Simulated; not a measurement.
ScGa$_{15}$As$_{16}$ (cell with a defect)

Input file:

```
crystal:
  lattice:
    - [5.6578590059, -5.6578590059, 5.6578590059]
    - [-5.6578590059, -5.6578590059, -5.6578590059]
    - [5.6578590059, 5.6578590059, -5.6578590059]
  atoms:
    - { symbol: Sc, position: [0.25, 0.25, 0.5] }
    - { symbol: Ga, position: [0.5, 0.25, 0.25] }
    - { symbol: Ga, position: [0.5, 0.0, 0.5] }
    - { symbol: Ga, position: [0.75, 0.25, 0.0] }
    - { symbol: Ga, position: [0.75, 0.0, 0.25] }
    - { symbol: Ga, position: [0.75, 0.75, 0.5] }
    - { symbol: Ga, position: [0.0, 0.25, 0.75] }
    - { symbol: Ga, position: [0.0, 1.0, 0.0] }
    - { symbol: Ga, position: [0.0, 0.75, 0.25] }
    - { symbol: Ga, position: [0.0, 0.5, 0.5] }
    - { symbol: Ga, position: [0.25, 0.0, 0.75] }
    - { symbol: Ga, position: [0.25, 0.75, 0.0] }
    - { symbol: Ga, position: [0.25, 0.5, 0.25] }
    - { symbol: Ga, position: [0.5, 0.75, 0.75] }
    - { symbol: Ga, position: [0.5, 0.5, 0.0] }
    - { symbol: Ga, position: [0.75, 0.5, 0.75] }
    - { symbol: As, position: [0.5, 0.5, 0.75] }
    - { symbol: As, position: [0.75, 0.5, 0.5] }
    - { symbol: As, position: [0.75, 0.25, 0.75] }
    - { symbol: As, position: [0.0, 0.5, 0.25] }
    - { symbol: As, position: [0.0, 0.25, 0.5] }
    - { symbol: As, position: [0.0, 0.0, 0.75] }
    - { symbol: As, position: [0.25, 0.5, 0.0] }
    - { symbol: As, position: [0.25, 0.25, 0.25] }
    - { symbol: As, position: [0.25, 0.0, 0.5] }
    - { symbol: As, position: [0.25, 0.75, 0.75] }
    - { symbol: As, position: [0.5, 0.25, 0.0] }
    - { symbol: As, position: [0.5, 0.0, 0.25] }
    - { symbol: As, position: [0.5, 0.75, 0.5] }
    - { symbol: As, position: [0.75, 0.0, 0.0] }
    - { symbol: As, position: [0.75, 0.75, 0.25] }
    - { symbol: As, position: [0.0, 0.75, 0.0] }
  host:
    lattice:
      - [0.0, 2.828929503, 2.828929503]
      - [2.828929503, 0.0, 2.828929503]
      - [2.828929503, 2.828929503, 0.0]
    atoms:
      - { symbol: Ga, position: [0.0, 0.0, 0.0] }
      - { symbol: As, position: [0.25, 0.25, 0.25] }
basis:
  ecutwfc: 420
  xc_grid: 2
kpoints:
  mp_grid: { grid: [2, 2, 2], shift: [0.5, 0.5, 0.5] }
hamiltonian:
  xc: pbesol
scf:
  occupations: { method: gaussian, width: 0.02 }
output:
  forces: true
  stress: false
  eigenvalues: true
  charged_corrections: { defect_position: [0.25, 0.25, 0.5] }
  write_density: true
  write_potential: true
  elf: true
  volumetric_format: npy
relax:
  adjacent_minimum: "off"
  f_tol: 0.03
  max_steps: 40
```

Command:

```sh
dft run input.yaml --threads 8 --pin off --max-ram 16384MiB --backend cpu --events-out ev --progress --plain --runs-dir out
```

The fields are those of the run's last geometry, not of the input's.

Level of theory: DFT PBEsol, scalar-relativistic, plane waves, PAW.

The density is the valence pseudo-density of a PAW calculation; it isn't the true density close to the nuclei.

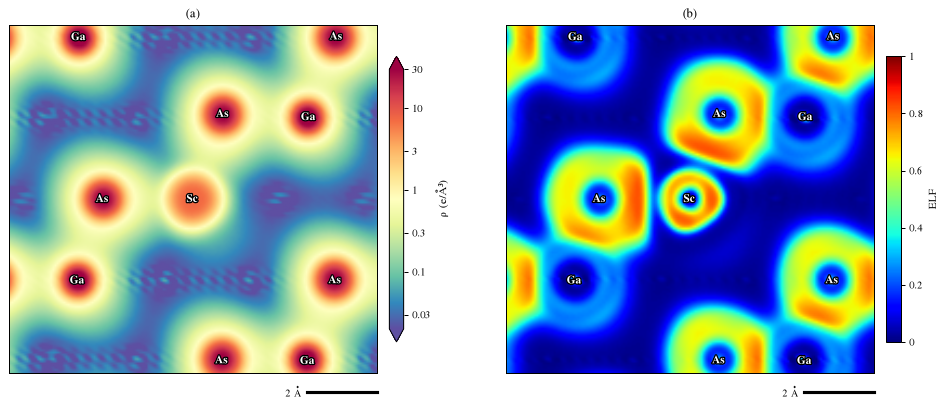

Figure 1. (a) valence charge density (pseudo); (b) electron localisation function on the (011̄) plane of the calculation cell.

> Read the bonding off the picture.

The section cuts through Sc, Ga and As sites.
Ga–As (2.44 Å): ρ at the midpoint is about 0.49 e/Å³; the ELF peaks at about 0.75 between the atoms (a covalent bond).
Sc–As (2.57 Å): ρ at the midpoint is about 0.43 e/Å³; the ELF is about 0.65 at the midpoint.
The density dies away to nearly zero in the voids.
The features right at Sc lie inside the PAW spheres, where the map follows smoothed inner orbitals and isn't to be read closely.

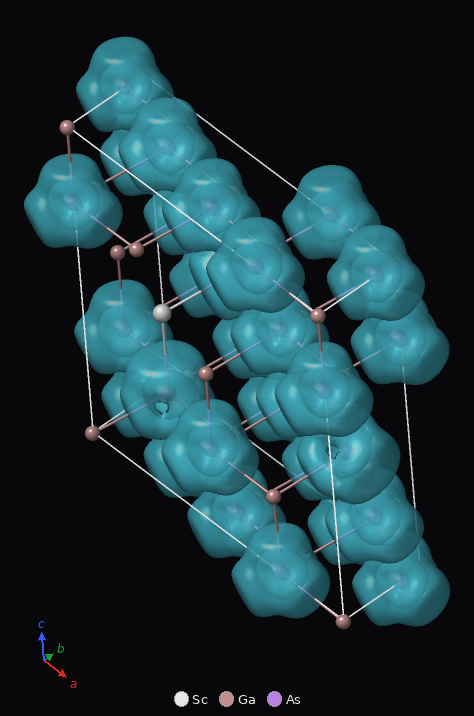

Figure 2. Isosurface of the ELF at 0.6 (cyan), seen slightly off an axis. Core shells and regions of very low density are left out. Sticks mark near contacts.

> Where are the electrons localised?

At this value the surface marks out 16 regions on As in which the atom's valence shell and bonds are merged, counted in one cell of 32 atoms. Regions shared between cells count once. Along the contacts the grid gives the following. Ga–As (2.43 Å): the ELF peaks at about 0.80 between the atoms (a shared electron pair).

> Does the calculation give a band gap?

It is gapped, with a Kohn–Sham gap of 1.9 eV at the computed k-points, an upper bound to the gap of this method.

Cost: the PBEsol relaxation behind this (32 atoms in its input) took 43 s on 8 threads of Arm Neoverse V1, with a peak memory of 2.3 GiB. The machine was shared with other jobs. The program was a development build.
